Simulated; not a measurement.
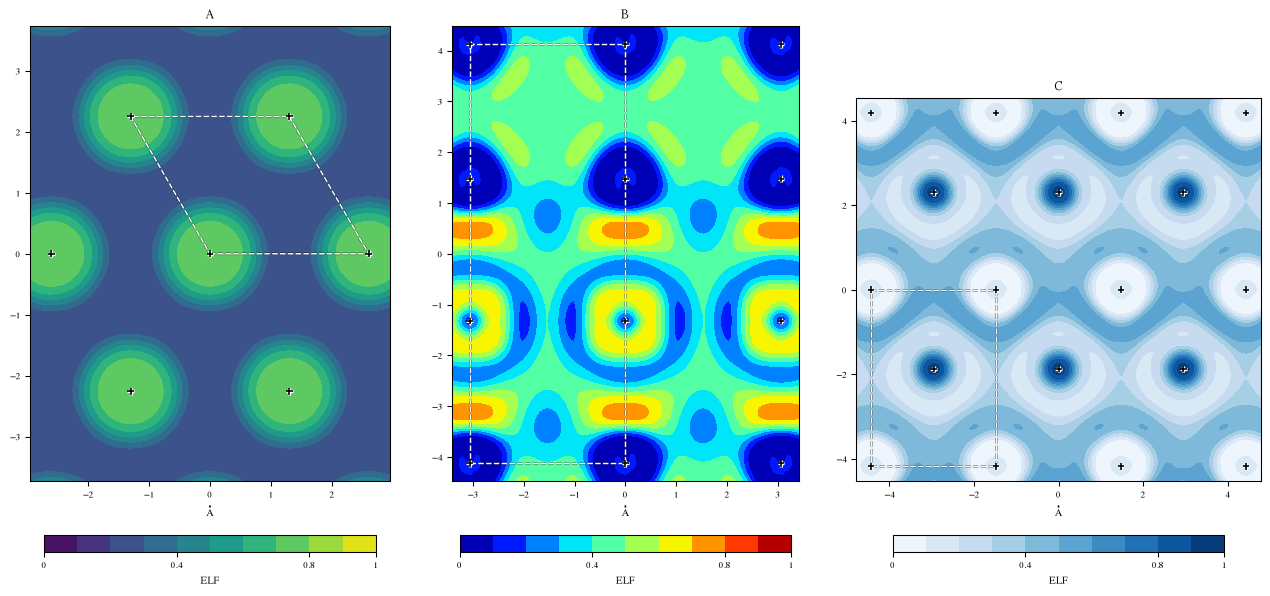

The ELF of 3 systems, each on a plane through atoms (crosses mark nuclei in the plane).

All numbers below come from DFT PBEsol, scalar-relativistic, plane waves, PAW.

System 1: AlCu, the (010) plane of the conventional cell. Space group Amm2; a structure from a database of computed crystals, not necessarily the ambient phase; changed on purpose from its base cell (atom 1 (Al) moved by (-0.150, -0.150) A along x and z); not relaxed (largest force 1.0 eV/Å); computed pressure about 2 GPa in this cell; computed without spin polarisation.

System 2: Rh, the (001) plane of the conventional cell. Space group P6₃/mmc; a structure from a database of computed crystals, not necessarily the ambient phase; computed pressure about 30 GPa in this cell; computed without spin polarisation.

System 3: Al2Ru, the (010) plane of the conventional cell. Space group I4/mmm; a structure from a database of computed crystals, not necessarily the ambient phase; computed pressure about 12 GPa in this cell; computed without spin polarisation.

```
Al Ru
1.0
     3.06234    0.00000    0.00000
     0.00000    3.06234    0.00000
     0.00000    0.00000    8.25016
Al Ru
4 2
Direct
  0.00000 0.00000 0.66026
  0.50000 0.50000 0.16026
  0.00000 0.00000 0.33974
  0.50000 0.50000 0.83974
  0.00000 0.00000 0.00000
  0.50000 0.50000 0.50000
```

### Which map belongs to which system?

Panel A is system 2, Rh: the plane holds Rh. Rh–Rh (2.60 Å): the ELF is about 0.25 at the midpoint: no shared electron pair shows on this line. Panel B is system 3, Al2Ru: the plane holds Al and Ru. Al–Al (2.64 Å): the ELF is about 0.50 at the midpoint. Panel C is system 1, AlCu: the plane holds Al and Cu. Al–Cu (2.39 Å): the ELF is about 0.45 at the midpoint.

Time and hardware: 3 timed runs behind this (inputs of 2 to 4 atoms) needed 55 s to 2.5 min of wall time each, on 1 to 2 threads of AMD EPYC (Zen 3). For example: PBEsol single point, 55 s on 2 threads. Launch command of the longest: `dft run input.yaml --threads 1 --pin off --max-ram 2560MiB --backend cpu --events-out ev --progress --plain --runs-dir out`. The hosts were shared, so the times are rough. The program was a development build.
